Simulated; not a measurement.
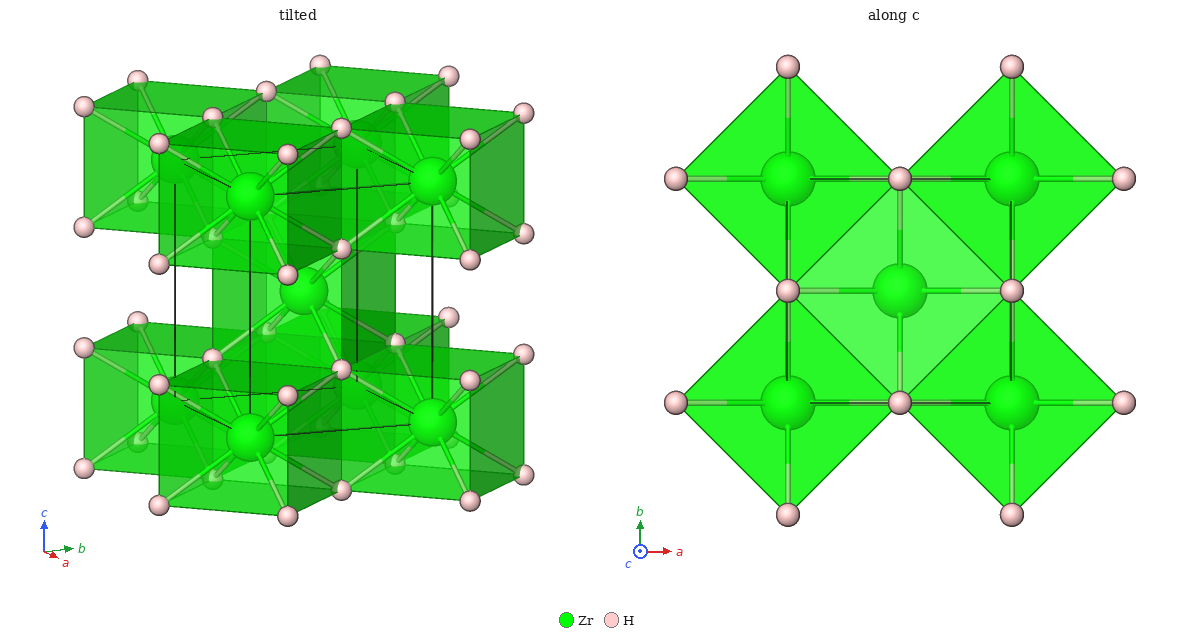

We look at a polyhedral model of the crystal slightly off an axis and along the c axis. The edges of the conventional unit cell are marked. A few atoms beyond the faces are included. Cell: a = 3.53 Å, b = 3.53 Å, c = 4.42 Å, α = 90.00°, β = 90.00°, γ = 90.00°.

The model was built from a structure as deposited in the Crystallography Open Database. Earlier steps of the study may have refined or changed the cell and positions. It was run through an electronic-structure code as a DFT input.

Describe the crystal.

Answer. The structure is one of ZrH$_{2}$. The space group is I4/mmm (No. 139); the lattice is body-centred tetragonal. The cell comprises 2 formula units: 2 Zr, 4 H. The polyhedra are ZrH8 cubes; they share edges. Zr is surrounded by eight H in a distorted cubic arrangement at about 2.1 Å. Around each H lie four Zr in a distorted tetrahedral arrangement at about 2.1 Å. Some metal-metal contacts may not be counted. The bonds build a three-dimensional framework.

Theory: DFT PBE, scalar-relativistic, plane waves, PAW. Numerical settings: a cutoff energy of 420 eV, k-points about 0.16 Å⁻¹ apart, Gaussian smearing of 0.1 eV, no spin polarisation.

What does the calculation say: metal or gapped?

Answer. No gap: in this calculation bands cross the Fermi level.

What are the atomic charges by Bader's partition?

Answer. Zr +1.49 e; H -0.75 e.

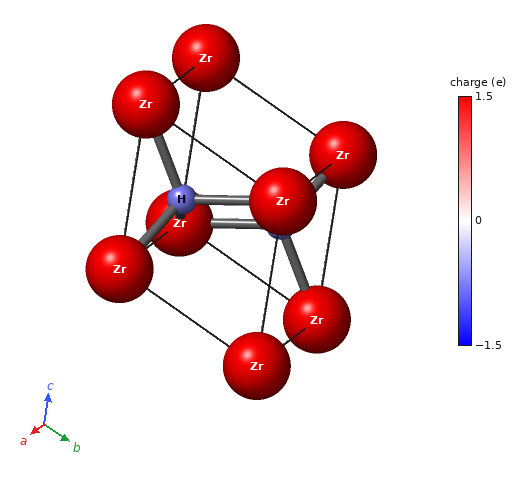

The atoms coloured by those charges. The run's cell of 3 atoms is drawn, so axes and origin can differ from the first picture.

Is this an equilibrium geometry for the method given?

Answer. Yes. All forces vanish to within 0.01 eV/Å. The pressure is 0.0 GPa, close to zero.

Time and hardware: the PBE single point behind this (3 atoms in its input) took 33 s (wall time) on one thread (processor not recorded). The program was a development build.
